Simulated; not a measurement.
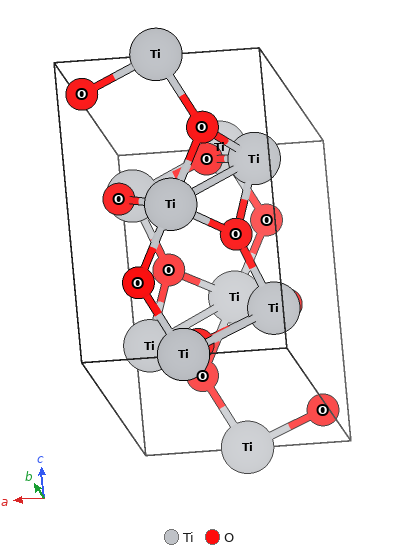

We look at a ball-and-stick model of the crystal from a general direction. The frame is the simulation cell; atoms at its boundary are shown with their periodic copies.

This input was run:
```yaml
crystal:
  lattice:
    - [5.0462369611, 0.0, 0.0]
    - [2.5229249445, 5.0947485492, 0.0]
    - [9.08647e-05, 2.7347382229, 6.6615233467]
  atoms:
    - { symbol: Ti, position: [0.87948515, 0.25906417, 0.77904294] }
    - { symbol: Ti, position: [0.86149851, 0.25903025, 0.27904692] }
    - { symbol: Ti, position: [0.14234986, 0.74328644, 0.71780241] }
    - { symbol: Ti, position: [0.11434595, 0.74334695, 0.21776056] }
    - { symbol: Ti, position: [0.49896046, 0.99724236, 0.50414414] }
    - { symbol: Ti, position: [0.50374348, 0.99726358, 0.00410045] }
    - { symbol: O, position: [0.47118755, 0.3786744, 0.84502861] }
    - { symbol: O, position: [0.68904139, 0.00119816, 0.25085534] }
    - { symbol: O, position: [0.2376526, 0.83946907, 0.44062003] }
    - { symbol: O, position: [0.92285188, 0.83951076, 0.9405627] }
    - { symbol: O, position: [0.52919589, 0.62237912, 0.15482313] }
    - { symbol: O, position: [0.76283929, 0.15863868, 0.5577663] }
    - { symbol: O, position: [0.3097242, 0.00117896, 0.75087488] }
    - { symbol: O, position: [0.84847026, 0.62239193, 0.65480117] }
    - { symbol: O, position: [0.07852605, 0.15868024, 0.05773985] }
    - { symbol: O, position: [0.15012748, 0.37864595, 0.34503059] }
basis:
  ecutwfc: 420
kpoints:
  mp_grid: { grid: [8, 8, 6] }
hamiltonian:
  xc: pbesol
scf:
  occupations: { method: gaussian, width: 0.1 }
output:
  forces: true
  stress: true
  eigenvalues: true
  populations: true
```
Run as:
```sh
dft run input.yaml --threads 4 --pin off --max-ram 10240MiB --backend cpu --events-out ev --progress --plain --runs-dir out
```

Method used: DFT PBEsol, scalar-relativistic, plane waves, PAW. It ran with an energy cutoff of 420 eV, the zone sampled with 8×8×6 points, Gaussian smearing of 0.1 eV, no spin polarisation.

**What does the calculation say: metal or gapped?**

No gap: in this calculation bands cross the Fermi level.

**Which way would the volume go on relaxing?**

The computed pressure is -4.9 GPa (stretched: it would shrink).

Starting structure: a structure listed in the Materials Project. Earlier steps of the study, as a rule a relaxation of our own, may have changed the cell and positions, so they can lie some per cent off the listed ones. An electronic-structure calculation with the program was run on it.

At this level of theory the run's own cell isn't at rest (stretched, at -5 GPa), so its distances can differ from those at equilibrium, the more so the softer the solid.

The PBEsol single point behind this (16 atoms in its input) took 27 s on 4 threads of AMD EPYC 9R45 (Zen 5), with a peak memory of 2 GiB. The host was shared, so the time is rough. The program was a development build.
